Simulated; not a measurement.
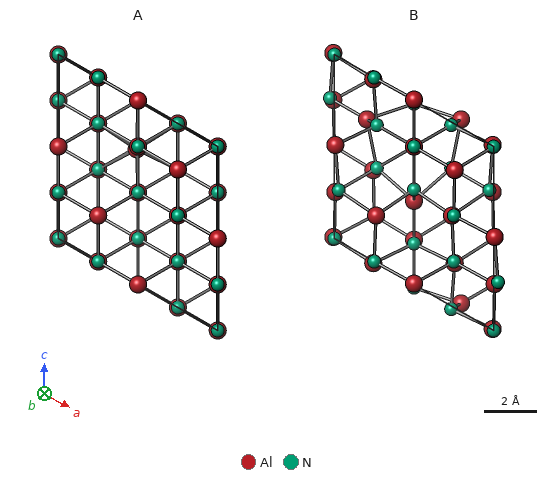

Two geometries of a defect cell of composition Al$_{17}$N$_{16}$, drawn at one scale. One is the start of a relaxation, the other its converged end. The picture is a ball-and-stick view of the cell of the calculation (origin shifted), seen along the b axis.

The calculation used an electronic-structure code, DFT PBE, scalar-relativistic, plane waves, PAW. Settings: plane-wave cutoff 420 eV; k-point mesh 2 × 2 × 2; occupations gaussian; smearing width 0.02 eV; mesh shifted by (0.5, 0.5, 0.5); collinear spin; atoms relaxed in a fixed cell; force threshold 0.02 eV/Å; at most 60 steps.

> Which geometry has the lower energy?

Structure B is the relaxed one. Case: Al interstitial, charge +0, atoms relaxed. The energy falls by 8.000 eV per cell of the calculation in 5 geometry steps. Largest force component: 9.2 eV/Å at the start, 0.0034 eV/Å at the end. The largest moves, 0.35 Å, are those of Al atoms. By element the largest moves are Al 0.35 Å, N 0.21 Å. The cell doesn't change. Some distances before and after: Al–Al 1.829 → 2.251 Å, Al–Al 1.943 → 2.251 Å, Al–N 2.334 → 2.054 Å, Al–Al 2.028 → 2.251 Å. Bond angles that change, for instance: Al–N–Al 109.5° → 135.4°, N–Al–Al 74.6° → 57.6°, N–Al–Al 73.6° → 57.6°.

Limits of the set-up: the k-point mesh may be coarse for a cell with partly filled bands; the periodic images lie only 7.6 Å apart, so the values are limited by the cell's size.

A run of the PBE relaxation behind this (33 atoms in its input) took 73 s (wall time) on 4 threads of Intel Xeon Platinum 8488C (Sapphire Rapids), with a peak memory of 1.1 GiB. Launch command: `dft run input.yaml --threads 4 --pin off --max-ram 8192MiB --backend cpu --events-out ev --progress --plain --runs-dir out`. The host was shared with other jobs. The program was a development build.
